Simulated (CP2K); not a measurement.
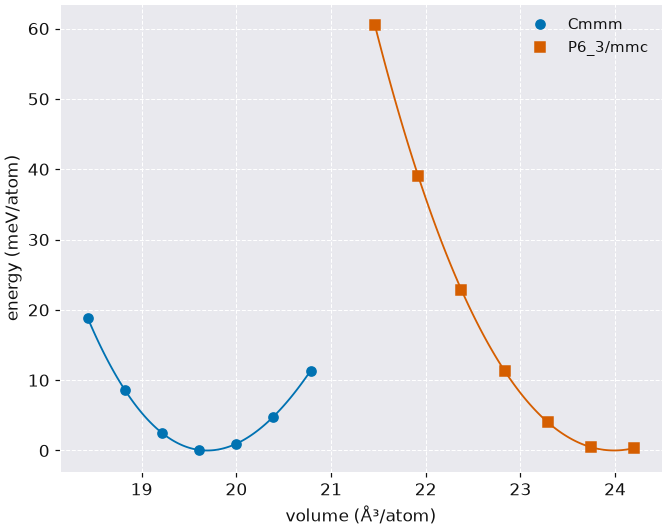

Calculation (CP2K 2026.2): DFT in Gaussian orbitals with a plane-wave density, no spin polarisation; energies at scaled volumes of the given cell, shape and fractions fixed, counted from the fit's minimum, third-order Birch-Murnaghan fit. Level: PBE.

occupations Fermi–Dirac; smearing width 0.05 eV; potentials GTH PBE with UZH TZVP basis; density cutoff 6123 eV.

Energy against volume, with one curve for each structure, for Ge. Each energy curve has its own zero, so the curves don't rank the structures.

Settings that differ: Cmmm: k mesh 11×11×10; P6_3/mmc: k mesh 8×8×4.

The fitted equilibrium volumes, smallest first, are Cmmm 19.692, P6_3/mmc 23.990 Å³/atom. The fitted bulk moduli, smallest first, are P6_3/mmc 59.4, Cmmm 66.2 GPa.

Caveats: the atomic fractions, and in a volume scan the shape, are frozen while scaling, which makes layered, chain and framework solids too stiff.

Of two timed runs behind this (PBE equation of state), the shorter took 1.9 min of wall time and the longer 2.1 min, on one thread of Arm Neoverse V1 or Intel Xeon Platinum 8488C (Sapphire Rapids). The hosts were shared with other jobs, which can slow a run.
